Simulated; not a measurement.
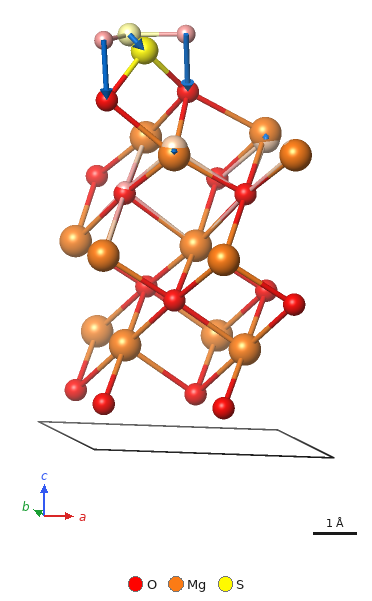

This is a constrained relaxation of a slab of composition Mg₁₂SO₁₄ (cut from the Fm-3m phase). The starting structure is drawn faded, the final one solid; blue arrows show the displacements, at their true length.

Style: ball-and-stick. Shown: the cell of the calculation, outlined in the plane, without the vacuum (origin shifted), from a free direction.

Case: 1 SO2 a cell, flat, over a hollow Mg-Mg-Mg site. The slab is the (1 1 1) face of MgO with SO2 on it. 12 atoms are held fixed.

These are results of DFT PBE+D3(BJ), scalar-relativistic, plane waves, PAW, not measurements.

Input file:
```yaml
crystal:
  lattice:
    - [5.9506164706, 0.0, 0.0]
    - [-2.9753082353, 5.1533850317, 0.0]
    - [0.0, 0.0, 24.0733225033]
  atoms:
    - { symbol: O, position: [0.1666666667, 0.3333333333, 0.332318067] }
    - { symbol: O, position: [0.1666666667, 0.8333333333, 0.332318067] }
    - { symbol: O, position: [0.6666666667, 0.3333333333, 0.332318067] }
    - { symbol: O, position: [0.6666666667, 0.8333333333, 0.332318067] }
    - { symbol: Mg, position: [0.3333333333, 0.1666666667, 0.3827749368] }
    - { symbol: Mg, position: [0.3333333333, 0.6666666667, 0.3827749368] }
    - { symbol: Mg, position: [0.8333333333, 0.1666666667, 0.3827749368] }
    - { symbol: Mg, position: [0.8333333333, 0.6666666667, 0.3827749368] }
    - { symbol: O, position: [0.5, 0.5, 0.4332318067] }
    - { symbol: O, position: [0.5, 0.0, 0.4332318067] }
    - { symbol: O, position: [0.0, 0.5, 0.4332318067] }
    - { symbol: O, position: [0.0, 0.0, 0.4332318067] }
    - { symbol: Mg, position: [0.6666666667, 0.3333333333, 0.4797428819] }
    - { symbol: Mg, position: [0.6666666667, 0.8333333333, 0.4797428819] }
    - { symbol: Mg, position: [0.1666666667, 0.3333333333, 0.4797428819] }
    - { symbol: Mg, position: [0.1666666667, 0.8333333333, 0.4797428819] }
    - { symbol: O, position: [0.8333333333, 0.6666666667, 0.5362170796] }
    - { symbol: O, position: [0.8333333333, 0.1666666667, 0.5362170796] }
    - { symbol: O, position: [0.3333333333, 0.6666666667, 0.5362170796] }
    - { symbol: O, position: [0.3333333333, 0.1666666667, 0.5362170796] }
    - { symbol: Mg, position: [0.0, 0.5, 0.5833599643] }
    - { symbol: Mg, position: [0.0, 0.0, 0.5833599643] }
    - { symbol: Mg, position: [0.5, 0.5, 0.5833599643] }
    - { symbol: Mg, position: [0.5, 0.0, 0.5833599643] }
    - { symbol: O, position: [0.1666666667, 0.8333333333, 0.6930249264] }
    - { symbol: S, position: [0.3335671879, 1.090702947, 0.6930249264] }
    - { symbol: O, position: [0.5909196372, 1.1811565514, 0.6930249264] }
basis:
  ecutwfc: 420
kpoints:
  mp_grid: { grid: [3, 3, 1] }
hamiltonian:
  xc: pbe
  dispersion: d3bj
scf:
  occupations: { method: gaussian, width: 0.05 }
output:
  forces: true
  eigenvalues: true
  write_density: true
  write_potential: true
  elf: true
  volumetric_format: npy
relax:
  adjacent_minimum: "off"
  f_tol: 0.04
  max_steps: 100
  constraints: [{ sites: [0, 1, 2, 3, 4, 5, 6, 7, 8, 9, 10, 11] }]
efield:
  axis: 3
  dipole_correction: true
  ramp_width: 0.04
```

Launched with:
```bash
dft run input.yaml --threads 4 --pin off --max-ram 10240MiB --backend cpu --events-out ev --progress --plain --runs-dir out
```

### Atoms of which element are displaced furthest, and by how much?

Oxygen: up to 1.61 Å, against 0.52 Å for sulfur.

### What happened in the run?

The largest move is that of O27, 1.61 Å at 25° to the normal (−c side). By element the largest moves are O 1.61 Å, S 0.52 Å, Mg 0.15 Å. The cell stays as it was. Near-neighbour distances that change, for instance: Mg23–O27 3.448 → 2.043 Å, Mg21–O27 3.446 → 2.163 Å, Mg22–O25 3.150 → 2.043 Å, Mg24–O25 3.150 → 2.089 Å. New near contacts form, among them: Mg21–O25 (3.15 → 2.16 Å), Mg21–O27 (3.45 → 2.16 Å), Mg22–O25 (3.15 → 2.04 Å), Mg23–O27 (3.45 → 2.04 Å). Among the angles between lasting bonds that change: O25–S26–O27 120.0° → 101.0°, O18–Mg21–O19 92.5° → 87.1°, O18–Mg24–O19 92.5° → 97.8°. The energy falls by 5.355 eV per cell of the calculation in 14 geometry steps. The largest force component left free by the constraints goes from 11 to 0.0079 eV/Å.

Limits of the set-up: the periodic images lie only 6.0 Å apart, so the values are limited by the cell's size.

The PBE+D3(BJ) relaxation behind this (27 atoms in its input) took 6.4 min of wall time on 4 threads of Arm Neoverse V2, with a peak memory of 2 GiB. The host was shared, so the time is rough. The program was a development build.
